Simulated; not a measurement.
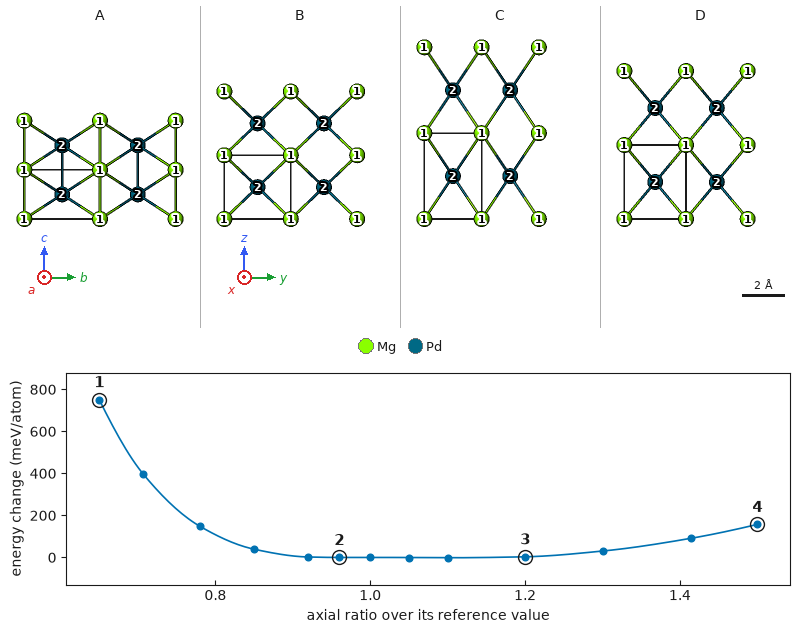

A scan of solid MgPd (Pm-3m): the ratio of the cell's length along z to its lengths across, counted as 1 for the reference, is changed at fixed volume (a tetragonal or Bain path), with the atoms kept at their fractional coordinates. x, y and z are the Cartesian axes of the input. The frames are shuffled; the numbered points of the plot belong to them. Style: ball-and-stick. Shown: the cell of the calculation, repeated 2 × 2 × 2 with one cell outlined, along the a axis.

Theory: DFT PBEsol, scalar-relativistic, plane waves, PAW. (plane-wave cutoff 420 eV; k-point mesh 16 × 16 × 16; occupations gaussian; smearing width 0.15 eV; no spin polarisation). Energies (free energies at the smearing named) are counted from the cell as listed in its source, which wasn't relaxed.

**Which frame belongs to which numbered point?**

Point 1 is frame A (the relative ratio 0.65, 751 meV/atom); 2 is frame B (the relative ratio 0.96, 0 meV/atom); 3 is frame D (the relative ratio 1.20, 3 meV/atom); 4 is frame C (the relative ratio 1.50, 157 meV/atom). Of the computed points the lowest is at the relative ratio 1.10, −2 meV/atom. Further local minima among the points: 0.96 (0 meV/atom). The unrelaxed reference is under a pressure of −1.7 GPa. The distortion takes the space group from Pm-3m to P4/mmm. At the relative ratio 1.50 the cell of the drawing goes a 3.160 → 2.761 Å, b 3.160 → 2.761 Å, c 3.160 → 4.141 Å.

Run times: 13 of the runs behind this (PBEsol single point; inputs of 2 atoms) took 5 to 13 s of wall time each (median 9.6 s), on one thread of Arm Neoverse V1. Launch command: `dft run input.yaml --threads 1 --pin off --max-ram 2560MiB --backend cpu --events-out ev --progress --plain --runs-dir out`. The hosts were shared, so the times are rough. The program was a development build.
